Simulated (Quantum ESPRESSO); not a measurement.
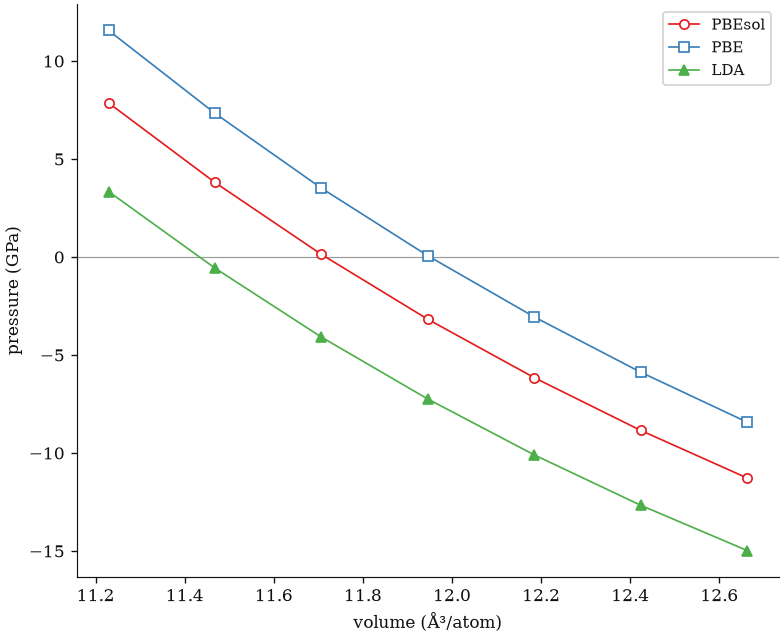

**Figure.** Pressure against volume, with one curve for each functional, for Al₂O₃ (space group P-3m1).

Settings that differ: PBEsol: density cutoff 4900 eV, wave cutoff 612 eV, potentials GBRV-1.5-PBEsol; PBE: density cutoff 5990 eV, wave cutoff 748 eV, potentials SSSP-1.3-efficiency-PBE; LDA: density cutoff 4900 eV, wave cutoff 612 eV, potentials GBRV-1.5-LDA.

The fitted equilibrium volumes, smallest first, are LDA 11.440, PBEsol 11.723, PBE 11.963 Å³/atom. The fitted bulk moduli, smallest first, are PBE 163.2, PBEsol 169.7, LDA 180.0 GPa. For PBEsol, the pressure falls from 7.86 GPa at volume 11.23 Å³/atom to −11.28 GPa at 12.66 Å³/atom, and changes sign near 11.72 Å³/atom. For PBE, the pressure falls from 11.56 GPa at volume 11.23 Å³/atom to −8.43 GPa at 12.66 Å³/atom, and changes sign near 11.95 Å³/atom. For LDA, the pressure falls from 3.34 GPa at volume 11.23 Å³/atom to −14.98 GPa at 12.66 Å³/atom, and changes sign near 11.43 Å³/atom.

Method: plane-wave DFT, no spin polarisation; energies at scaled volumes of the given cell, shape and fractions fixed, counted from the fit's minimum, third-order Birch-Murnaghan fit (Quantum ESPRESSO 7.5). All runs: no spin polarisation.

- k mesh: 10×10×4
- occupations: Fermi–Dirac
- smearing width: 0.05 eV

Limits of the calculation: the atomic fractions, and in a volume scan the shape, are frozen while scaling, which makes layered, chain and framework solids too stiff.

Wall-clock times with 5 atoms in the input: PBEsol single point (7 runs), 17 to 19 s each; LDA single point (7 runs), 17 to 20 s each; PBE single point (7 runs), 39 to 47 s each; LDA equation of state, 2.1 min; PBEsol equation of state, 2.1 min; PBE equation of state, 4.9 min. They ran on 2 MPI ranks of Intel Xeon Platinum 8259CL (Skylake/Cascade Lake). Each time covers all that its run computed. The hosts were shared with other jobs, which can slow a run.
